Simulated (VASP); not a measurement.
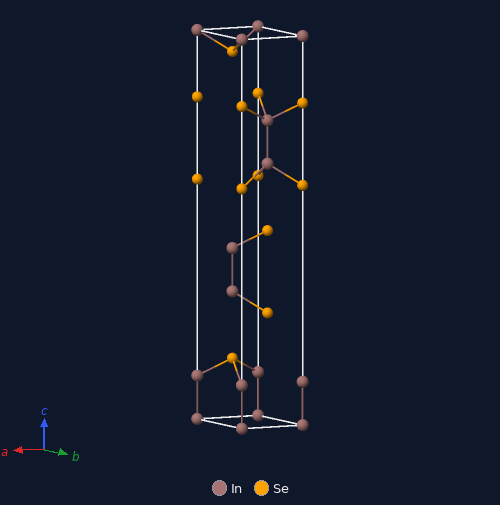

InSe, space group R3m:H (No. 160), a = 4.000 Å, b = 4.000 Å, c = 25.320 Å, α = 90.00°, β = 90.00°, γ = 120.00°

```json
{"site": "In1", "Wyckoff": "3a", "x": "0.0000", "y": "0.0000", "z": "0.1114"}
{"site": "In2", "Wyckoff": "3a", "x": "0.0000", "y": "0.0000", "z": "0.0000"}
{"site": "Se1", "Wyckoff": "3a", "x": "0.6667", "y": "0.3333", "z": "0.1614"}
{"site": "Se2", "Wyckoff": "3a", "x": "0.3333", "y": "0.6667", "z": "0.2832"}
```

Source: an entry of the Crystallography Open Database, as set up for an electronic-structure calculation.

### How is the cell volume shared among the sites in a plain Voronoi partition?

```csv
site,faces above 1 % of the sphere,volume (Å³),solid angle by neighbour (%)
In1,10,28.32,Se 59 In 41
In2,10,28.25,Se 59 In 41
Se1,12,30.09,In 60 Se 40
Se2,12,30.28,In 58 Se 42
```

Weighted by multiplicity the volumes add up to the cell volume, 350.8 Å³.

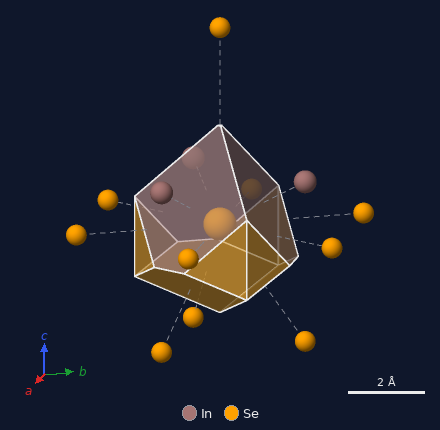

The computed Voronoi cell of Se2, with the neighbours that bound it.

Timing: the PBE single point behind this (4 atoms in its input) took 11 min (wall time) on one MPI rank of Intel Xeon Platinum 8488C (Sapphire Rapids). Command: `mpirun -np 1 vasp_std > vasp.out`. The host was shared, so the time is rough.
